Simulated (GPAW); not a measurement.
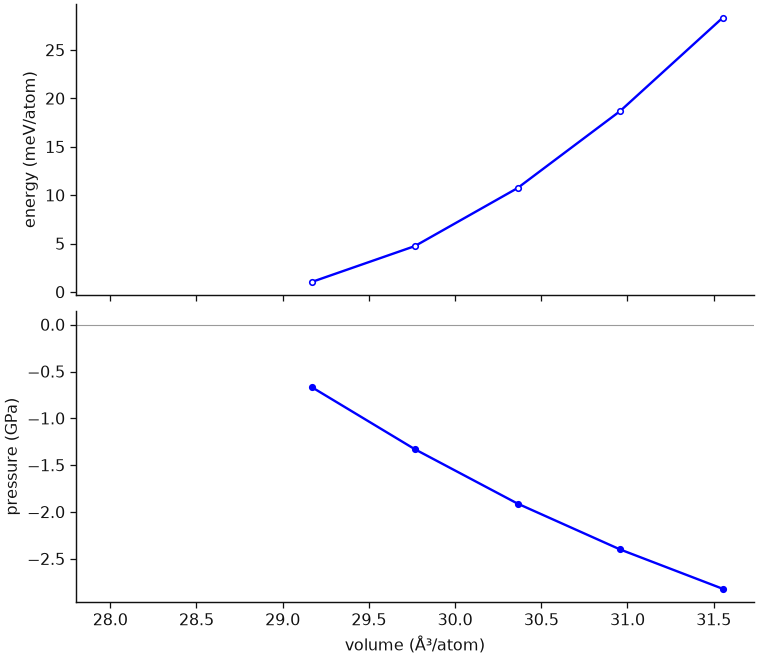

The plot gives the computed energy and pressure against volume for SnTe, space group Pm-3m (No. 221).

Structure:
```
CELL_PARAMETERS angstrom
3.90470 0.00000 0.00000
0.00000 3.90470 0.00000
0.00000 0.00000 3.90470
ATOMIC_POSITIONS crystal
Te 0.50000 0.50000 0.50000
Sn 0.00000 0.00000 0.00000
```

Computed with GPAW 26.7.0: PAW DFT in plane waves, on a grid or in atomic orbitals, no spin polarisation; energies at scaled volumes of the given cell, shape and fractions fixed, counted from the fit's minimum, third-order Birch-Murnaghan fit. Level: PBE.

- k mesh: 7×7×7
- occupations: Fermi–Dirac
- smearing width: 0.05 eV
- potentials: GPAW PAW data sets (gpaw data 1.2.1)
- wave cutoff: 600 eV
- program settings: basis pw

The points at volume 27.98 Å³/atom and 28.58 Å³/atom are left out of the plot. What values does the calculation give there?

| volume (Å³/atom) | energy (meV/atom) | pressure (GPa) |
| --- | --- | --- |
| 27.98 | 2.12 | 1.02 |
| 28.58 | 0.03 | 0.10 |

The PBE equation of state behind this (2 atoms in its input) needed 88 s of wall time on one thread of Arm Neoverse V1. The host was shared, so the time is rough.
